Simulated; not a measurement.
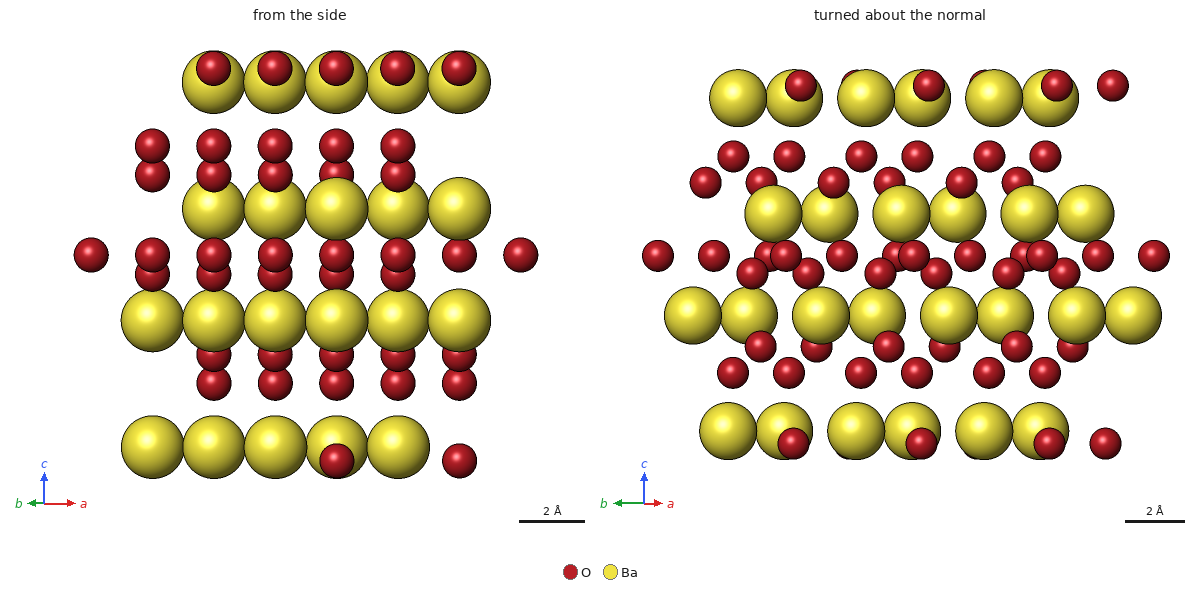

A spheres-only picture of a periodic slab, seen from the side and turned about the normal. The surface normal points up in side views; the vacuum is left out. 2×3 cells are drawn in the plane, with atoms at the edges repeated.

The cell holds 4 Ba, 8 O. The slab was cut from bulk BaO2 (I4/mmm).

> How far apart are the outermost atoms along the normal?

About 12 Å from the lowest to the highest atom.

> Along which plane was the crystal cut?

(1 0 1).

Run with DFT PBE, scalar-relativistic, plane waves, PAW and these settings: a basis cut at 420 eV, k-grid 8×7×1, Gaussian smearing of 0.05 eV, no spin polarisation.

> How much energy takes an electron from the Fermi level to the vacuum on each side?

4.91 eV on both faces.

The initial geometry was a structure based on an entry of the Crystallography Open Database, from which, or from its relaxed cell, a slab was cut. The atoms were relaxed in a fixed cell with DFT PBE, scalar-relativistic, plane waves, PAW.

Cost: the PBE relaxation behind this (12 atoms in its input) took 12 min on one thread (processor not recorded). The program was a development build.
